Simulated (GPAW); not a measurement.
The GPAW input:

```python
from ase import Atoms
from ase.dft.bandgap import bandgap
from ase.io import write
from ase.units import GPa
from gpaw import GPAW, PW

atoms = Atoms(['I', 'I', 'Cu', 'Cu'],
              cell=[[4.09019619, 0.0, 0.0],
                    [0.0, 4.09019619, 0.0],
                    [0.0, 0.0, 6.55145804]],
              scaled_positions=[[0.0, 0.5, 0.74303436],
                                [0.5, 0.0, 0.25696564],
                                [0.0, 0.0, 0.0],
                                [0.5, 0.5, 0.0]],
              pbc=True)

calc = GPAW(mode=PW(600),
            xc='MGGA_X_R2SCAN+MGGA_C_R2SCAN',
            kpts={'size': (5, 5, 4), 'gamma': True},
            occupations={'name': 'fermi-dirac', 'width': 0.05},
            nbands=34,
            convergence={'density': 1e-05, 'energy': 1e-05},
            maxiter=150,
            txt='gpaw.txt')
atoms.calc = calc
energy = atoms.get_potential_energy()
forces = atoms.get_forces()
stress = atoms.get_stress()
calc.write('gs.gpw')
write('result.traj', atoms)
print(f'Energy: {energy:.6f} eV')
print('Forces (eV/A):')
print(forces.round(4))
print('Stress (GPa):', (stress / GPa).round(3))
print('Fermi level:', round(calc.get_fermi_level(), 4), 'eV')
print(f'Gap: {bandgap(calc)[0]:.4f} eV, direct: {bandgap(calc, direct=True)[0]:.4f} eV')

path = atoms.cell.bandpath('GXMGZRAZ,XR,MA', npoints=60, eps=1e-4)
bs_calc = calc.fixed_density(kpts=path, symmetry='off', nbands=54,
                             convergence={'bands': 'CBM+6.0', 'eigenstates': 1e-6}, txt='bands.txt')
bs = bs_calc.band_structure()
bs.write('bs.json')
print(f'Gap on the path: {bandgap(bs_calc)[0]:.4f} eV')
```

System: CuI, space group P4/nmm, 4 atoms in the cell.

Method: r2SCAN, GPAW PAW data sets (gpaw-data 1.2.1), no spin polarisation, no spin-orbit coupling, 5×5×4 k mesh, 600 eV cutoff, Fermi-Dirac smearing of 0.05 eV (GPAW 26.7.0).

What will the band structure look like? The path is Γ–X–M–Γ–Z–R–A–Z|X–R|M–A.

The material is gapped. The gap along this path is 2.07 eV and direct: both edges lie at Γ. Two bands meet at the valence-band top at Γ: it is doubly degenerate (spin aside). The top valence band spans 1.0 eV and the lowest conduction band 2.3 eV. The direct gaps are 4.04 eV at M, 3.14 eV at R and 5.31 eV at A.

The PAW data sets were made with another functional. Spin-orbit coupling is left out, which matters for I. LDA, GGA and most meta-GGA functionals understate gaps. The usual form of CuI is zincblende.

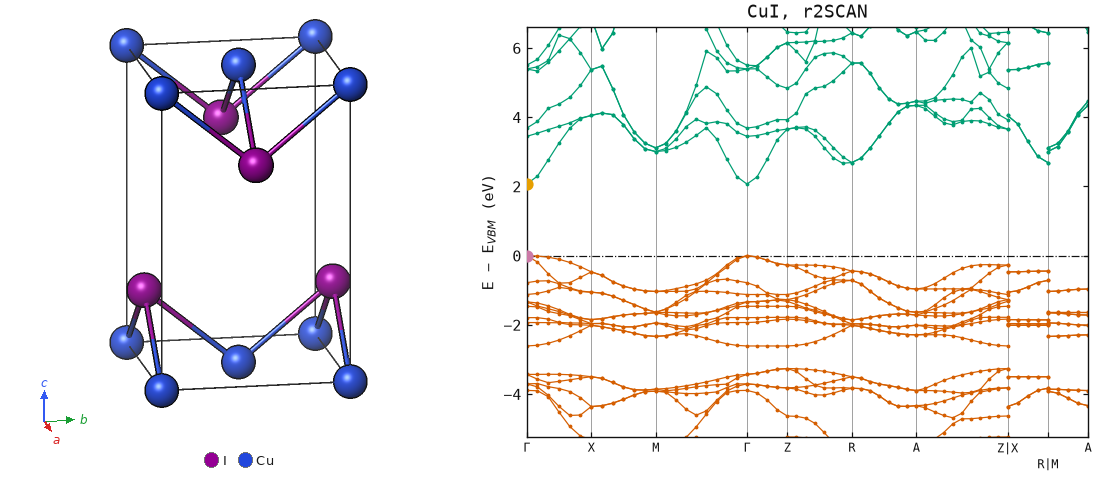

Band structure, beside the structure. Energies are counted from the top of the valence band.

A run of the r2SCAN band structure behind this (4 atoms in its input) took 5.1 min (wall time) on one thread of AMD EPYC 7R43 (Zen 3). The host was shared, so the time is rough.
